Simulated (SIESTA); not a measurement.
## A series of single points on Ta

System: Ta (P6₃/mmc, 2 atoms in the cell).
Method: Kohn-Sham DFT of a periodic cell, LDA, PseudoDojo 0.4 standard, converted to PSML, no spin polarisation (SIESTA 5.4.2).

The 7 runs differ only in the geometry, by an even scaling of the cell at fixed fractional positions. The structure derives from a Materials Project entry.

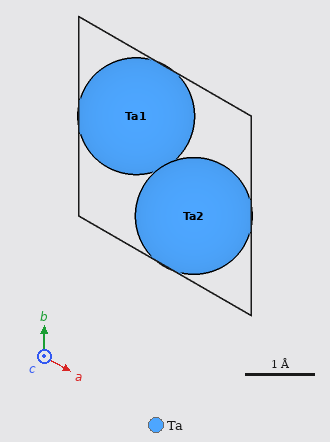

Figure 1. The structure of run 4 (spheres-only view of the cell of the calculation, along the c axis; atoms are numbered from 1 in the order of the input). An atom can appear more than once, as a periodic image.

### Input of run 4
```
SystemName                      Ta
SystemLabel                     Ta
NumberOfSpecies                 1
NumberOfAtoms                   2
%block ChemicalSpeciesLabel
  1  73 Ta
%endblock ChemicalSpeciesLabel

LatticeConstant                 1.0 Ang
%block LatticeVectors
     2.9003720726     0.0000000000     0.0000000000
    -1.4501860363     2.5117958953     0.0000000000
     0.0000000000     0.0000000000     5.1662740000
%endblock LatticeVectors
AtomicCoordinatesFormat         Fractional
%block AtomicCoordinatesAndAtomicSpecies
     0.3333333333     0.6666666667     0.2500000000  1  Ta
     0.6666666667     0.3333333333     0.7500000000  1  Ta
%endblock AtomicCoordinatesAndAtomicSpecies

%block kgrid.MonkhorstPack
   11   0   0  0.0
    0  11   0  0.0
    0   0   5  0.0
%endblock kgrid.MonkhorstPack
XC.Functional                   LDA
XC.Authors                      PW92
PAO.BasisSize                   DZP
PAO.EnergyShift                 0.003 Ry
Mesh.Cutoff                     800 Ry
OccupationFunction              FD
ElectronicTemperature           0.05 eV
MaxSCFIterations                120
SCF.MustConverge                false
SCF.Mixer.Method                Pulay
SCF.Mixer.Weight                0.25
SCF.Mixer.History               8
SCF.DM.Tolerance                5.0e-05
SCF.H.Tolerance                 1.0e-03 eV
WriteForces                     true
Charge.Mulliken                 end
%block PAO.Basis
  Ta 5
  n=5 0 2
    3.138 0.000
  n=6 0 2
    7.656 0.000
  n=5 1 2
    3.782 0.000
  n=6 1 1
    7.656
  n=5 2 2
    7.124 0.000
%endblock PAO.Basis
```

Command:
```bash
siesta Ta.fdf > Ta.out 2>&1
```

Run 3 differs from it as follows:
```diff
-     2.9003720726     0.0000000000     0.0000000000
-    -1.4501860363     2.5117958953     0.0000000000
-     0.0000000000     0.0000000000     5.1662740000
+     2.8809059017     0.0000000000     0.0000000000
+    -1.4404529508     2.4949376968     0.0000000000
+     0.0000000000     0.0000000000     5.1315999754
```

### Results, with one run withheld

| run | volume per atom (Å³) | free energy per atom, from the lowest run given (meV) | pressure (GPa) |
| --- | --- | --- | --- |
| 1 | 17.689 | 0.00 | 0.32 |
| 2 | 18.066 | 4.73 | −4.26 |
| 3 | 18.442 | ? | ? |
| 4 | 18.819 | 43.89 | −12.11 |
| 5 | 19.195 | 76.37 | −15.46 |
| 6 | 19.571 | 116.37 | −18.50 |
| 7 | 19.948 | 163.12 | −21.25 |

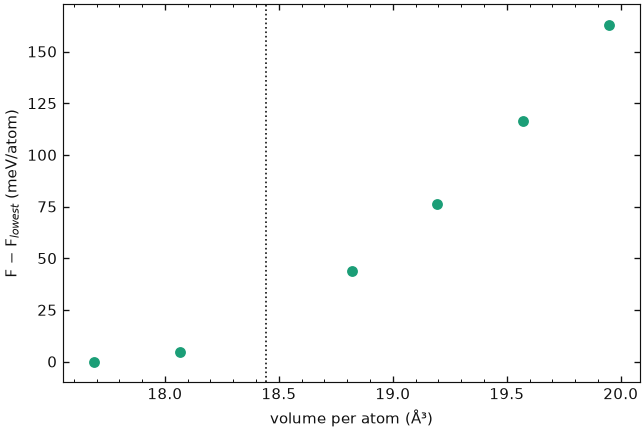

Figure 2. Free energy per atom of the runs given; the dotted line marks run 3.

Fit the runs given and predict run 3.

A cubic polynomial in V^(−2/3) (the Birch–Murnaghan form), fitted to the 6 runs given, misses them by at most 0.03 meV per atom. With x = V^(−2/3) − 0.14117 Å⁻², it reads F = 46.533 − 15575 x + 1.3026e+06 x² − 5245.4 x³ (meV per atom). At run 3 it gives 19.66 meV per atom, and the run itself gives 19.74. The slope of the fit gives a pressure −dF/dV of −8.40 GPa there, and the run prints −8.40 GPa. The fit has its minimum at 17.716 Å³ per atom, where V d²F/dV² gives 227 GPa. Cell shape and fractional positions are held, so this is the stiffness under even scaling; the relaxed bulk modulus wasn't computed.

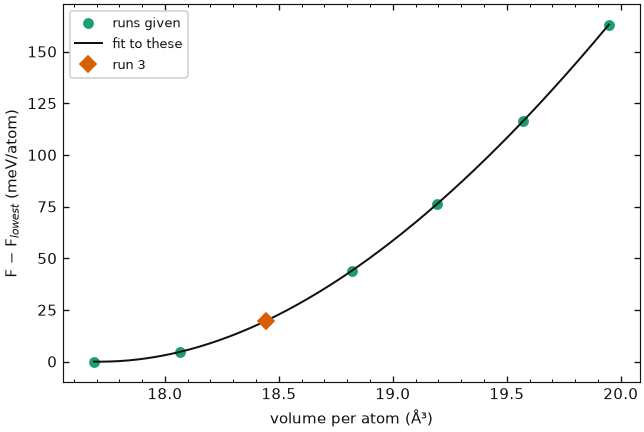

Figure 3. The fit and the withheld run.

### Some lines of the output (run 3)
```
[...]
outcell: Cell volume (Ang**3)        :     36.8843
stepf: Fermi-Dirac step function
siesta: Etot    =     -3544.405551
siesta: FreeEng =     -3544.424135
        iscf     Eharris(eV)        E_KS(eV)     FreeEng(eV)     dDmax    Ef(eV) dHmax(eV)
siesta: E_KS(eV) =            -3545.1123
siesta: E_KS - E_eggbox =     -3545.1123
siesta: Etot    =     -3545.112292
siesta: FreeEng =     -3545.129681
siesta:         Fermi =      -4.615186
siesta: Cell volume =         36.884302 Ang**3
    Orbital volume contribution        =           2.498176 eV
```

Notes: Points of doubt noted for this run: mulliken charges of long orbitals. Spin–orbit coupling is left out, which matters for Ta. With a small basis of atomic orbitals these values can differ much from converged plane-wave results.

Cost: 7 timed runs behind this (LDA single point; inputs of 2 atoms) took 58 to 69 s of wall time each (median 62 s), on one thread of Arm Neoverse V1. The hosts were shared, so the times are rough.
